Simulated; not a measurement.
System: Rh (space group P6_3/mmc).

Computed with an electronic-structure code: third-order Birch-Murnaghan fit to density functional energies at scaled volumes of the given relaxed cell, shape and atoms relaxed at each volume (as far as symmetry leaves them free); energies count from the fitted minimum; plane waves with PAW datasets, Γ-centred k mesh. All runs: no spin polarisation.

| setting | value |
| --- | --- |
| occupations | Gaussian |
| smearing width | 0.1 eV |

Settings that differ: r2SCAN: wave cutoff 500 eV, k mesh 18×18×10; PBEsol: wave cutoff 420 eV, k mesh 18×18×6.

Describe the result: the energy above the minimum against volume, with one curve for each functional. The cases: r2SCAN; PBEsol.

The fitted equilibrium volumes, smallest first, are PBEsol 13.52, r2SCAN 13.76 Å³/atom. The fitted bulk moduli, smallest first, are r2SCAN 280, PBEsol 295 GPa.

r2SCAN:
```tsv
volume (Å³/atom)	energy above the minimum (meV/atom)
12.112	223.6
12.525	117.3
12.938	48.6
13.351	11.3
13.764	0.0
14.177	10.4
14.590	38.8
15.141	99.3
```

PBEsol:
```tsv
volume (Å³/atom)	energy above the minimum (meV/atom)
12.713	50.5
13.119	11.8
13.525	0.0
13.931	10.7
14.336	40.0
```

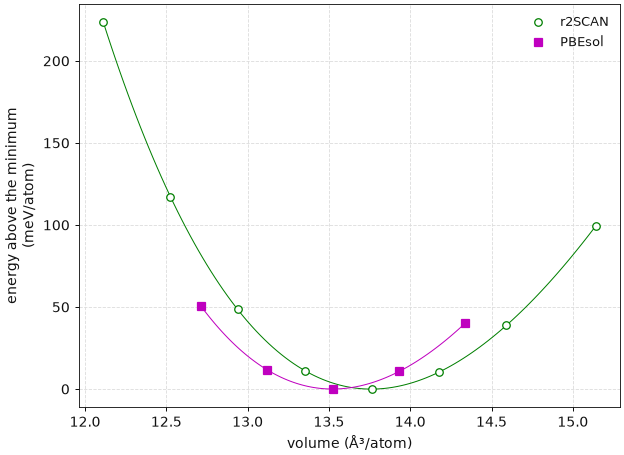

Time and hardware: 13 of the runs behind this (inputs of 2 to 4 atoms) took 27 to 59 s of wall time each (median 38 s), on one thread of various Arm Neoverse and Intel Xeon processors. The hosts were shared with other jobs. The program was a development build.
